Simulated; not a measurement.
# FeSe: single-point calculation (part 1 of 2)

The run: single-point calculation of FeSe (P4/nmm, 4 atoms in the cell). Method and program: DFT PBEsol+U+J, spin-orbit coupling, plane waves, PAW, U = 4 eV, J = 0.9 eV on Fe atom 1 d; U = 4 eV, J = 0.9 eV on Fe atom 2 d.

The structure derives from an entry of the Crystallography Open Database. The run did not end well. It belongs to a series of runs on one base structure; here: canted directions free. Figures and captions count atoms from 1; the log counts them from 0 in places.

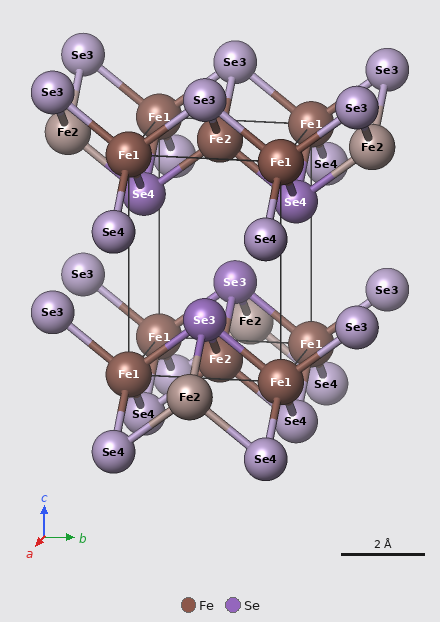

**Figure 1.** The structure as given in the input (ball-and-stick view of the cell of the calculation, seen slightly off an axis; neighbours outside the cell are drawn fainter; atoms are numbered from 1 in the order of the input). Near neighbours in the crystal (not all of them lie inside the picture): Fe has 4 Se at 2.39 Å; Se has 4 Fe at 2.39 Å.

Input file
```yaml
crystal:
  lattice:
    - [3.77354006, 0.0, 0.0]
    - [0.0, 3.77354006, 0.0]
    - [0.0, 0.0, 5.52226009]
  atoms:
    - { symbol: Fe, position: [0.0, 0.0, 0.0], spin: 4.0, spin_axis: [0.0, 0.0, 1.0] }
    - { symbol: Fe, position: [0.5, 0.5, 0.0], spin: 4.0, spin_axis: [0.866025, 0.0, 0.5] }
    - { symbol: Se, position: [0.0, 0.5, 0.26526] }
    - { symbol: Se, position: [0.5, 0.0, 0.73474] }
basis:
  ecutwfc: 420
  ecutrho_ratio: 4
kpoints:
  mp_grid: { grid: [5, 5, 4] }
hamiltonian:
  xc: pbesol
  hubbard:
    sites:
      - { site: 0, l: d, u: 4.0, j: 0.9, starting_ns: [{ occupation_matrix: s0 }] }
      - { site: 1, l: d, u: 4.0, j: 0.9, starting_ns: [{ occupation_matrix: s1 }] }
    occupation_matrices:
      s0:
        spinor_matrix:
          - [[0.97, 0.0], [0.0, 0.0], [0.0, 0.0], [0.0, 0.0], [0.0, 0.0], [0.0, 0.0], [0.0, 0.0], [0.0, 0.0], [0.0, 0.0], [0.0, 0.0]]
          - [[0.0, 0.0], [0.97, 0.0], [0.0, 0.0], [0.0, 0.0], [0.0, 0.0], [0.0, 0.0], [0.0, 0.0], [0.0, 0.0], [0.0, 0.0], [0.0, 0.0]]
          - [[0.0, 0.0], [0.0, 0.0], [0.97, 0.0], [0.0, 0.0], [0.0, 0.0], [0.0, 0.0], [0.0, 0.0], [0.0, 0.0], [0.0, 0.0], [0.0, 0.0]]
          - [[0.0, 0.0], [0.0, 0.0], [0.0, 0.0], [0.97, 0.0], [0.0, 0.0], [0.0, 0.0], [0.0, 0.0], [0.0, 0.0], [0.0, 0.0], [0.0, 0.0]]
          - [[0.0, 0.0], [0.0, 0.0], [0.0, 0.0], [0.0, 0.0], [0.97, 0.0], [0.0, 0.0], [0.0, 0.0], [0.0, 0.0], [0.0, 0.0], [0.0, 0.0]]
          - [[0.0, 0.0], [0.0, 0.0], [0.0, 0.0], [0.0, 0.0], [0.0, 0.0], [0.02, 0.0], [0.0, 0.0], [0.0, 0.0], [0.0, 0.0], [0.0, 0.0]]
          - [[0.0, 0.0], [0.0, 0.0], [0.0, 0.0], [0.0, 0.0], [0.0, 0.0], [0.0, 0.0], [0.02, 0.0], [0.0, 0.0], [0.0, 0.0], [0.0, 0.0]]
          - [[0.0, 0.0], [0.0, 0.0], [0.0, 0.0], [0.0, 0.0], [0.0, 0.0], [0.0, 0.0], [0.0, 0.0], [0.02, 0.0], [0.0, 0.0], [0.0, 0.0]]
          - [[0.0, 0.0], [0.0, 0.0], [0.0, 0.0], [0.0, 0.0], [0.0, 0.0], [0.0, 0.0], [0.0, 0.0], [0.0, 0.0], [0.02, 0.0], [0.0, 0.0]]
          - [[0.0, 0.0], [0.0, 0.0], [0.0, 0.0], [0.0, 0.0], [0.0, 0.0], [0.0, 0.0], [0.0, 0.0], [0.0, 0.0], [0.0, 0.0], [0.97, 0.0]]
      s1:
        spinor_matrix:
          - [[0.7325, 0.0], [0.0, 0.0], [0.0, 0.0], [0.0, 0.0], [0.0, 0.0], [0.41136, 0.0], [0.0, 0.0], [0.0, 0.0], [0.0, 0.0], [0.0, 0.0]]
          - [[0.0, 0.0], [0.7325, 0.0], [0.0, 0.0], [0.0, 0.0], [0.0, 0.0], [0.0, 0.0], [0.41136, 0.0], [0.0, 0.0], [0.0, 0.0], [0.0, 0.0]]
          - [[0.0, 0.0], [0.0, 0.0], [0.7325, 0.0], [0.0, 0.0], [0.0, 0.0], [0.0, 0.0], [0.0, 0.0], [0.41136, 0.0], [0.0, 0.0], [0.0, 0.0]]
          - [[0.0, 0.0], [0.0, 0.0], [0.0, 0.0], [0.7325, 0.0], [0.0, 0.0], [0.0, 0.0], [0.0, 0.0], [0.0, 0.0], [0.41136, 0.0], [0.0, 0.0]]
          - [[0.0, 0.0], [0.0, 0.0], [0.0, 0.0], [0.0, 0.0], [0.97, 0.0], [0.0, 0.0], [0.0, 0.0], [0.0, 0.0], [0.0, 0.0], [0.0, 0.0]]
          - [[0.41136, 0.0], [0.0, 0.0], [0.0, 0.0], [0.0, 0.0], [0.0, 0.0], [0.2575, 0.0], [0.0, 0.0], [0.0, 0.0], [0.0, 0.0], [0.0, 0.0]]
          - [[0.0, 0.0], [0.41136, 0.0], [0.0, 0.0], [0.0, 0.0], [0.0, 0.0], [0.0, 0.0], [0.2575, 0.0], [0.0, 0.0], [0.0, 0.0], [0.0, 0.0]]
          - [[0.0, 0.0], [0.0, 0.0], [0.41136, 0.0], [0.0, 0.0], [0.0, 0.0], [0.0, 0.0], [0.0, 0.0], [0.2575, 0.0], [0.0, 0.0], [0.0, 0.0]]
          - [[0.0, 0.0], [0.0, 0.0], [0.0, 0.0], [0.41136, 0.0], [0.0, 0.0], [0.0, 0.0], [0.0, 0.0], [0.0, 0.0], [0.2575, 0.0], [0.0, 0.0]]
          - [[0.0, 0.0], [0.0, 0.0], [0.0, 0.0], [0.0, 0.0], [0.0, 0.0], [0.0, 0.0], [0.0, 0.0], [0.0, 0.0], [0.0, 0.0], [0.97, 0.0]]
    ns_hold: { iters: 8 }
scf:
  occupations: { method: gaussian, width: 0.05 }
  lower_state_search: "off"
  max_iter: 150
output:
  forces: true
  stress: true
  eigenvalues: true
  populations: true
  hubbard: { sites: [{ site: 0, l: d }, { site: 1, l: d }] }
  write_density: true
  write_potential: true
  elf: true
  volumetric_format: npy
magnetization:
  noncollinear: true
  spin_orbit: true
```

Machine: 2 threads of Intel Xeon (Granite Rapids), 64 GiB of memory available, shared host.

Run as:
```bash
dft run input.yaml --threads 2 --pin off --max-ram 3072MiB --backend cpu --events-out ev --progress --plain --runs-dir out
```

Log
```
Warning: output.stress: scf.convergence.dr2_threshold = 1e-7 eV (the SCF's general default) is looser than the 4e-10 eV advised for a printed stress (1e-10 eV for each atom of the cell: 4). What an SCF threshold leaves in a stress goes as its square root, and in the free energy as the threshold itself, and one threshold admits the most on a small cell: of the crystals measured, under no hybrid functional and no lock of the moments, on runs that ended without the residual-converged pass, on stresses that held no estimate of that error, the worst erred by over 100 MPa in a component at 1e-7 eV an atom and by under 5 at 1e-10. Set scf.convergence.dr2_threshold to 4e-10 eV or tighter. The threshold is an SCF's pass mark: one that does not reach it within its budget of iterations ends unconverged, or closes short of it on a stop that the run arms, and scf.convergence.dr2_threshold's page says what that costs each kind of run
Fe: projections on atomic orbitals take those of the free atom [Ne] 3s2 3p6 3d6 4s2, of charge +0.00 (hamiltonian.pseudopotentials.projection_atoms); the dataset's partial waves leave at most 1.4e-9 of an orbital's norm unspanned inside its sphere
Se: projections on atomic orbitals take those of the free atom [Ar] 3d10 4s2 4p4, of charge +0.00 (hamiltonian.pseudopotentials.projection_atoms); the dataset's partial waves leave at most 1.8e-9 of an orbital's norm unspanned inside its sphere
Engine: dft, x86_64-unknown-linux-gnu
Pseudopotentials: kind: paw_fr
Pseudopotential: Fe, paw_fr, valence charge 16, recommended cutoff 420 eV (normal), Fe.paw#standard-fr
Pseudopotential: Se, paw_fr, valence charge 16, recommended cutoff 420 eV (normal), Se.paw#standard-fr
Functional definition: PBEsol
  exchange = pbesol_x
  correlation = pbesol_c
Crystal: 4 atoms, lattice volume = 78.635 Å³
Basis set: ecut = 420 eV, 1507 PW (Γ), exchange–correlation on 54×54×80 points (8 copies of the dense FFT grid, shifted against one another)
Bands: 78, of which v1, the nominal top of the filled ones, is band 64 counted from 1 (63 counted from 0)
Symmetry: 1 space group operations + 1 with time reversal
Magnetic group: BNS 6.20 (UNI 27), of the structure as read, at distance tolerance 4.3e-5 Å
k-points: 55 of 100 (time reversal used)
Projection manifold: j_resolved (fully-relativistic pseudo-atomic orbitals)
Non-local potential: Fe, projectors of the file, l = 0: 3, l = 1: 4, l = 2: 6, l = 3: 2
Non-local potential: Se, projectors of the file, l = 0: 2, l = 1: 4, l = 2: 6, l = 3: 2
PAW form: soft (Blöchl's): semilocal exchange-correlation on the pseudo side does not see the compensation charge
PAW frozen core: Fe, regenerated for the run's functional, and the local potential with it (the file was generated under x = pbe(κ = 0.804, μ = 0.2195149727645171), c = pbe(β = 0.06672455060314922))
PAW frozen core: Se, regenerated for the run's functional, and the local potential with it (the file was generated under x = pbe(κ = 0.804, μ = 0.2195149727645171), c = pbe(β = 0.06672455060314922))
PAW one-centre angular grid: Fe, 590 points (default); XC on 64 Gauss nodes
PAW one-centre angular grid: Se, 590 points (default); XC on 96 Gauss nodes
Initial density: superposition of atomic densities (chi_scale 0.1, normalization cell)
Starting moments: Σ|m| = 8 μB on 2 of 4 sites
Initial wavefunctions: pseudopotential atomic-orbital guess
Functional: x = pbesol(κ = 0.804, μ = 0.12345679012345678), c = pbesol(β = 0.046)
iter 1 solved again at ethr=2.85e-3 eV; its pass at ethr=3.10e-3 eV (dr2=1.83e0 eV) is discarded
```

The run behind this (4 atoms in its input) was stopped at its time limit after 3.4 min of wall time on 2 threads of Intel Xeon 6975P-C (Granite Rapids). The machine was shared, and the program was a development build.
